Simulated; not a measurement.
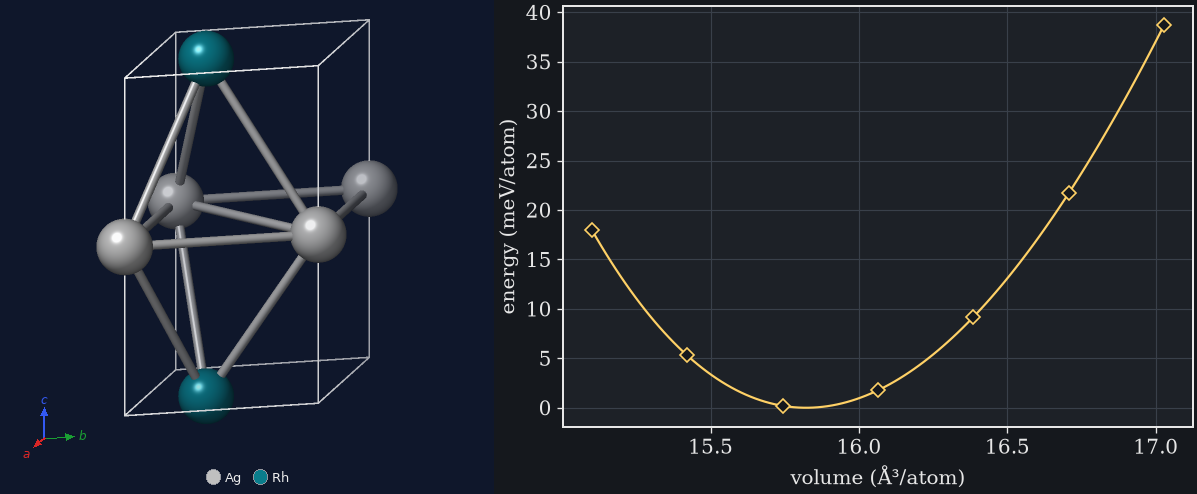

The figure shows the energy against volume for AgRh, space group P-6m2 (No. 187). The conventional cell is drawn beside the plot.

Starting cell:
```cif
data_structure
_symmetry_space_group_name_H-M 'P 1'
_symmetry_Int_Tables_number 1
_cell_length_a 2.7776
_cell_length_b 2.7776
_cell_length_c 4.8086
_cell_angle_alpha 90.000
_cell_angle_beta 90.000
_cell_angle_gamma 120.000
_cell_volume 32.13
loop_
_atom_site_label
_atom_site_type_symbol
_atom_site_fract_x
_atom_site_fract_y
_atom_site_fract_z
_atom_site_occupancy
Ag1 Ag 0.00000 0.00000 0.50000 1
Rh1 Rh 0.66667 0.33333 0.00000 1
```

How it was computed, with an electronic-structure code: plane-wave DFT, no spin polarisation; energies at scaled volumes of the given cell, shape and fractions fixed, counted from the fit's minimum, third-order Birch-Murnaghan fit. Level: PBE.

k mesh 11×11×6; occupations Fermi–Dirac; smearing width 0.05 eV; potentials built-in PAW earlier set; wave cutoff 680 eV; density cutoff 2720 eV.

From this curve and the settings, what does the calculation give for the pressure at the same points?

The pressure falls from 8.39 GPa at volume 15.10 Å³/atom to −9.49 GPa at 17.03 Å³/atom, and changes sign near 15.83 Å³/atom.

```json
{"volume (Å³/atom)": "15.10", "pressure (GPa)": "8.39"}
{"volume (Å³/atom)": "15.42", "pressure (GPa)": "4.35"}
{"volume (Å³/atom)": "15.74", "pressure (GPa)": "0.81"}
{"volume (Å³/atom)": "16.06", "pressure (GPa)": "-2.30"}
{"volume (Å³/atom)": "16.39", "pressure (GPa)": "-5.02"}
{"volume (Å³/atom)": "16.71", "pressure (GPa)": "-7.41"}
{"volume (Å³/atom)": "17.03", "pressure (GPa)": "-9.49"}
```

Limits of the calculation: the atomic fractions, and in a volume scan the shape, are frozen while scaling, which makes layered, chain and framework solids too stiff.

Cost: the PBE equation of state behind this (2 atoms in its input) took 37 s on 2 threads of Arm Neoverse V2. The host was shared with other jobs. The program was a development build.
